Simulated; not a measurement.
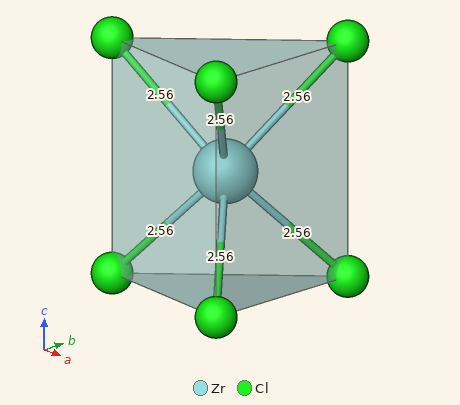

Coordination of Zr in ZrCl2 (R3m); bond lengths in Å. The shape measure S (0 to 100) is the computed least-squares distance from an ideal polyhedron; S = 0 means ideal. Source: the end point of a relaxation at a target pressure of 3 GPa with DFT PBEsol, scalar-relativistic, plane waves, PAW.

### Name the coordination polyhedron and say how regular it is.

ZrCl6: an essentially ideal trigonal prism (coordination number 6, S = 0.01; next best octahedron, S = 16.8).

### Does the central atom sit at the centroid of its ligands?

Yes, to within 0.01 Å; the site symmetry is 3m.

Run time: the run behind this (3 atoms in its input) needed 2.1 min on one thread of Arm Neoverse N1, with a peak memory of 0.42 GiB. The host was shared, and the program was a development build.
